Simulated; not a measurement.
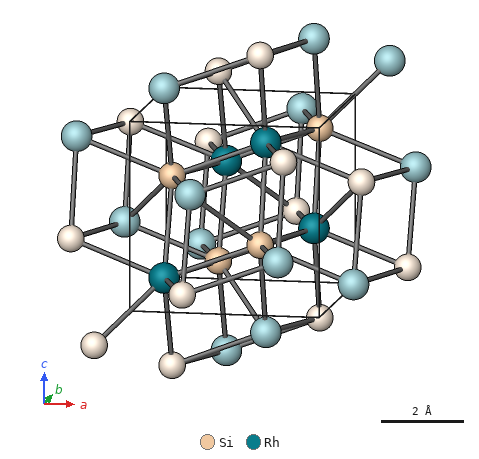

The image is a ball-and-stick drawing of a crystal, viewed slightly off an axis. One conventional unit cell is framed, with atoms on its boundary repeated. Atoms just outside the outline that bond to atoms inside are added, in fainter colours. Cell: a = 4.72 Å, b = 4.72 Å, c = 4.72 Å, α = 90.00°, β = 90.00°, γ = 90.00°.

It goes back to a structure listed in the Materials Project. Earlier steps of the study may have refined or changed the cell and positions. It went into a calculation with the program.

What can be read from this drawing?

Answer. The stoichiometry is SiRh. Its lattice is primitive cubic, its space group P2_13 (No. 198). Counting shared atoms by their share gives 4 Si, 4 Rh, or 8 atoms. Si is surrounded by seven Rh at about 2.5 Å. The neighbours of Rh are seven Si at about 2.5 Å. Some metal-metal contacts may not be counted. The bonds build a three-dimensional framework.

Level of theory and settings: DFT PBE, scalar-relativistic, plane waves, PAW, wavefunction cutoff 420 eV, an 8×8×8 grid in reciprocal space, Gaussian smearing of 0.1 eV, no spin polarisation.

Is it conducting or gapped at this level?

Answer. No gap: in this calculation bands cross the Fermi level.

What net charge does each kind of atom have (Bader)?

Answer. Si +0.71 e; Rh -0.71 e.

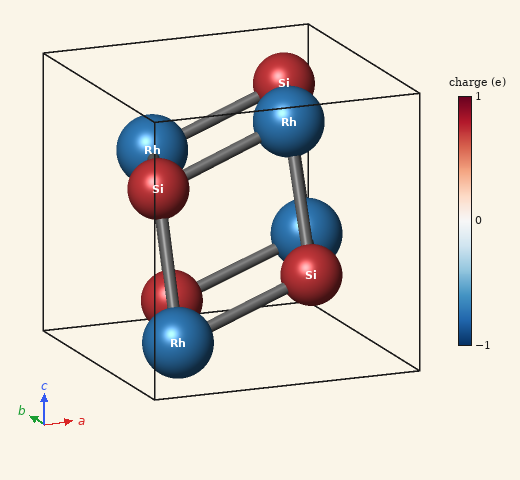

The atoms coloured by those charges. The run's cell of 8 atoms is drawn.

Does this geometry sit at a stationary point of the energy?

Answer. Yes. All forces vanish to within 0.01 eV/Å. The pressure is 0.0 GPa, close to zero.

Run time: the PBE single point behind this (8 atoms in its input) took 95 s of wall time on 2 threads of Arm Neoverse V2, with a peak memory of 0.7 GiB. Command: `dft run input.yaml --threads 2 --pin off --max-ram 5120MiB --backend cpu --events-out ev --progress --plain --runs-dir out`. The host was shared with other jobs. The program was a development build.
